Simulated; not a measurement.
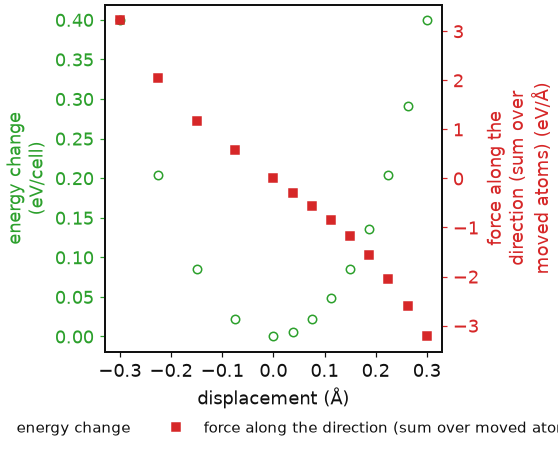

The picture above shows the energy change and force along the direction (sum over moved atoms) against displacement for HfC, space group Fm-3m (No. 225).

Starting cell:
```yaml
crystal:
  lattice:
    - [0.00000, 2.32500, 2.32500]
    - [2.32500, 0.00000, 2.32500]
    - [2.32500, 2.32500, 0.00000]
  atoms:
    - { symbol: Hf, position: [0.50000, 0.50000, 0.50000] }
    - { symbol: C, position: [0.00000, 0.00000, 0.00000] }
```

Method: all atoms of one element of a crystal moved along a line, all else fixed, by plane-wave density functional theory with PAW datasets, free energies less that of the undisturbed cell; scalar-relativistic. Level: PBE, no spin polarisation.

- wave cutoff: 420 eV
- k mesh: 18×18×18
- occupations: Gaussian
- smearing width: 0.15 eV
- k shift: (0, 0, 0) (mesh steps)
- start: as given
- moved element: C
- direction: (0, 0, 1) (Cartesian unit vector)

The points at displacement −0.225, −0.075, 0.15 and 0.3 follow from computed ones by symmetry.

**Is the starting structure at a minimum along this coordinate?**

Yes: the energy rises on both sides of the starting structure, which is therefore a minimum along this path.

**Read off the course of the force along the direction (sum over moved atoms).**

It falls from 3.22 eV/Å at displacement −0.3000 Å to −3.22 eV/Å at 0.3000 Å, and changes sign near 0.000 Å.

Limits of the calculation: reference crystal is not relaxed.

Cost: 9 of the runs behind this (PBE single point; inputs of 2 atoms) took 5.9 to 39 s of wall time each (median 24 s), on one thread of Arm Neoverse V1. Launch command: `dft run input.yaml --threads 1 --pin off --max-ram 2560MiB --backend cpu --events-out ev --progress --plain --runs-dir out`. The hosts were shared, and the program was a development build.
